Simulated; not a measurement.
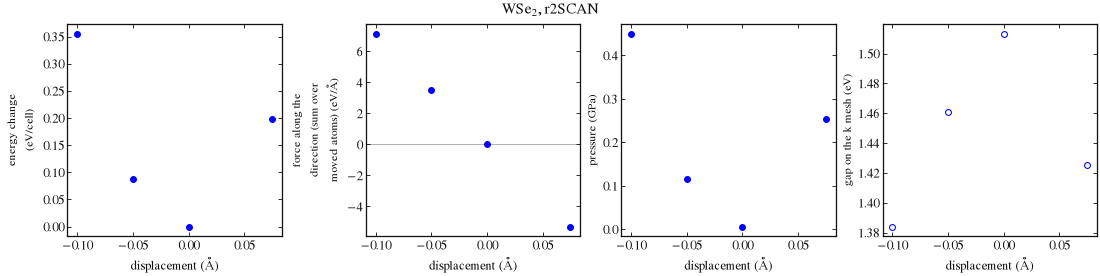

The picture above shows the energy change, force along the direction (sum over moved atoms), pressure and gap on the k mesh against displacement for WSe₂, space group P-6m2 (No. 187).

Structure:
```yaml
crystal:
  lattice:
    - [3.31442, 0.00000, 0.00000]
    - [-1.65721, 2.87038, 0.00000]
    - [0.00000, 0.00000, 29.80009]
  atoms:
    - { symbol: W, position: [0.66667, 0.33333, 0.00000] }
    - { symbol: W, position: [0.33333, 0.66667, 0.76994] }
    - { symbol: W, position: [0.33333, 0.66667, 0.23006] }
    - { symbol: Se, position: [0.33333, 0.66667, 0.05577] }
    - { symbol: Se, position: [0.66667, 0.33333, 0.82572] }
    - { symbol: Se, position: [0.66667, 0.33333, 0.28580] }
    - { symbol: Se, position: [0.33333, 0.66667, 0.94423] }
    - { symbol: Se, position: [0.66667, 0.33333, 0.71420] }
    - { symbol: Se, position: [0.66667, 0.33333, 0.17428] }
```

Computed with an electronic-structure code: all atoms of one element of a crystal moved along a line, all else fixed, by plane-wave density functional theory with PAW datasets, free energies less that of the undisturbed cell, pressure positive in compression; scalar-relativistic. Level: r2SCAN, no spin polarisation.

- wave cutoff: 500 eV
- k mesh: 12×12×1
- occupations: Gaussian
- smearing width: 0.05 eV
- k shift: (0, 0, 0) (mesh steps)
- start: relaxed
- moved element: W
- direction: (0, −0.755, 0.6558) (Cartesian unit vector)

Tabulate the plotted points.

```json
{"displacement (Å)": "-0.100", "energy change (eV/cell)": "0.3544", "force along the direction (sum over moved atoms) (eV/Å)": "7.1", "pressure (GPa)": "0.449", "gap on the k mesh (eV)": "1.384"}
{"displacement (Å)": "-0.050", "energy change (eV/cell)": "0.0883", "force along the direction (sum over moved atoms) (eV/Å)": "3.5", "pressure (GPa)": "0.116", "gap on the k mesh (eV)": "1.461"}
{"displacement (Å)": "0.000", "energy change (eV/cell)": "0.0000", "force along the direction (sum over moved atoms) (eV/Å)": "0.0", "pressure (GPa)": "0.006", "gap on the k mesh (eV)": "1.513"}
{"displacement (Å)": "0.075", "energy change (eV/cell)": "0.1984", "force along the direction (sum over moved atoms) (eV/Å)": "-5.3", "pressure (GPa)": "0.253", "gap on the k mesh (eV)": "1.425"}
```

Run times: 4 of the runs behind this (r2SCAN single point; inputs of 9 atoms) took 47 s to 2.3 min of wall time each, on 2 threads of Arm Neoverse V1 or Arm Neoverse V2. Launch command: `dft run input.yaml --threads 2 --pin off --max-ram 5120MiB --backend cpu --events-out ev --progress --plain --runs-dir out`. The hosts were shared, so the times are rough. The program was a development build.
